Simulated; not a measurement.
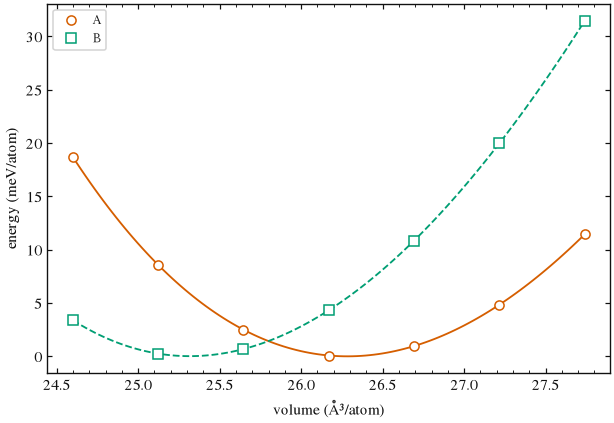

The figure compares two calculations of the energy against volume, each curve from its own zero. The first is for MgSe, space group F-43m (No. 216).

The cell holds 2 atoms.

Computed with an electronic-structure code: all-electron LAPW DFT, no spin polarisation; energies at scaled volumes of the given cell, shape and fractions fixed, counted from the fit's minimum, third-order Birch-Murnaghan fit. Level: LDA.

- k mesh: 8×8×8
- occupations: Fermi–Dirac
- smearing width: 0.05 eV
- potentials: all electron LAPW, scalar relativistic
- program settings: basis error eV/atom 0.001

In the second, the level changes from LDA to r2SCAN.

Which of A and B is the second calculation, and what did the change do?

Answer. A. The equilibrium volume rises from 25.32 to 26.28 Å³/atom (+3.8 %) and the bulk modulus falls from 50.7 to 49.7 GPa (−2.0 %).

V0 and the bulk modulus come from third-order Birch–Murnaghan fits.

Wall times with 2 atoms in the input: LDA equation of state, 70 s; r2SCAN equation of state, 81 s. They ran on one thread of Intel Xeon at 2.7 GHz. The times give a sense of scale, and aren't a controlled comparison. The hosts were shared, so the times are rough. The program was a development build.
